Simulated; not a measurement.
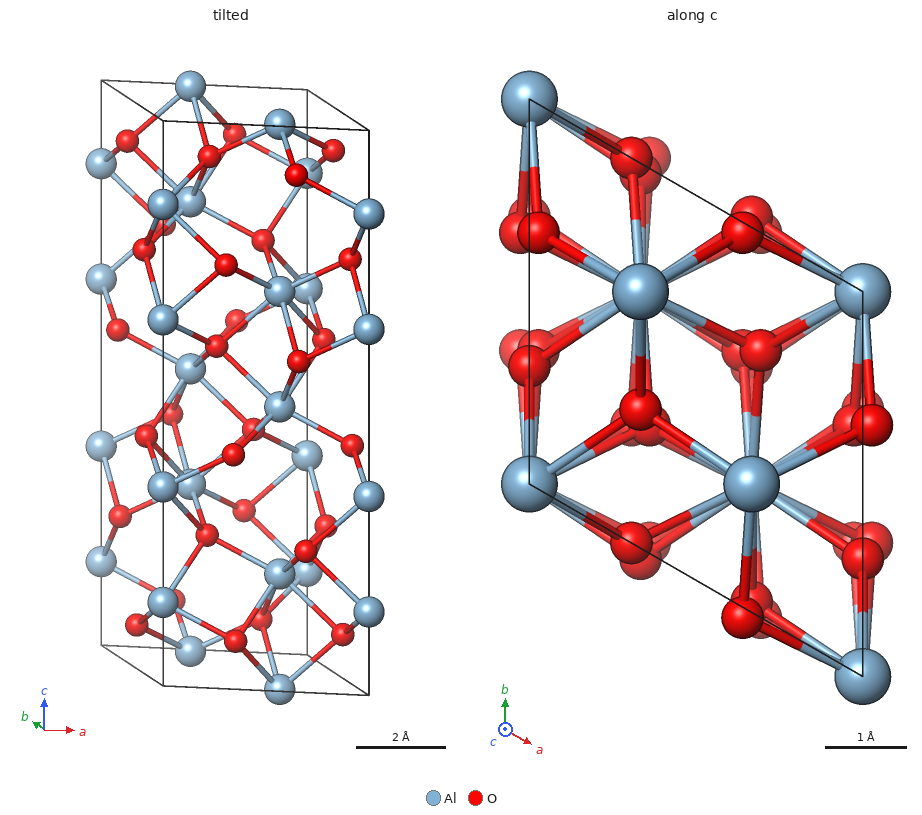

A ball-and-stick rendering, viewed slightly off an axis and along the c axis. The conventional unit cell is drawn as a box. Cell: a = 4.78 Å, b = 4.78 Å, c = 13.05 Å, α = 90.00°, β = 90.00°, γ = 120.00°.

Shown is a structure as deposited in the Crystallography Open Database, scaled to 101.4 % of the listed volume, as it stood before any relaxation. A calculation with the program used it as input.

Question: Characterise what is shown.

Answer: The formula is Al$_{2}$O$_{3}$. The symmetry is that of R-3c (No. 167), on a rhombohedral (trigonal R) lattice. The prototype is corundum. Atoms per cell: 30 (12 Al, 18 O). Each Al atom is coordinated by six O in a distorted octahedral arrangement at about 1.9 to 2.0 Å. Each O has four Al at about 1.9 to 2.0 Å. The bonds build a three-dimensional framework.

Electronic-structure method: DFT, PAW plane waves, PBEsol. Parameters: plane-wave cutoff 420 eV, k-points about 0.23 Å⁻¹ apart, Gaussian smearing of 0.063 eV, no spin polarisation.

Question: What does the calculation say: metal or gapped?

Answer: An insulator at this level, with a gap of 5.95 eV on the k-mesh.

Question: How charged are the atoms, by the Bader scheme?

Answer: Al +2.54 e; O -1.70 e.

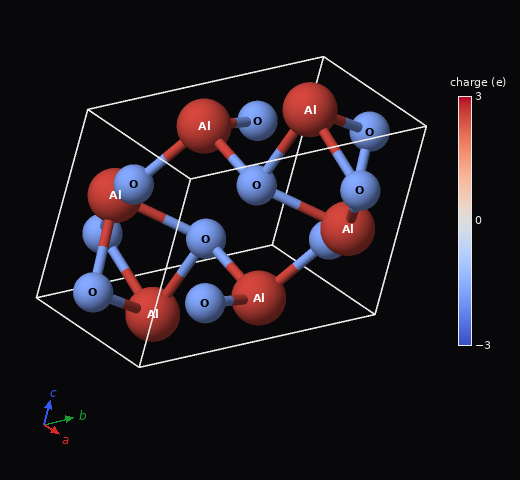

The atoms coloured by those charges. The run's cell of 10 atoms is drawn in a reduced setting, so axes and origin can differ from the first picture.

Question: Is the structure relaxed at this level of theory?

Answer: No. The largest force is 0.03 eV/Å, on O. The pressure is -1.6 GPa, so the cell would contract.

The run behind this (10 atoms in its input) took 2.4 min (wall time) on one thread (processor not recorded). The program was a development build.
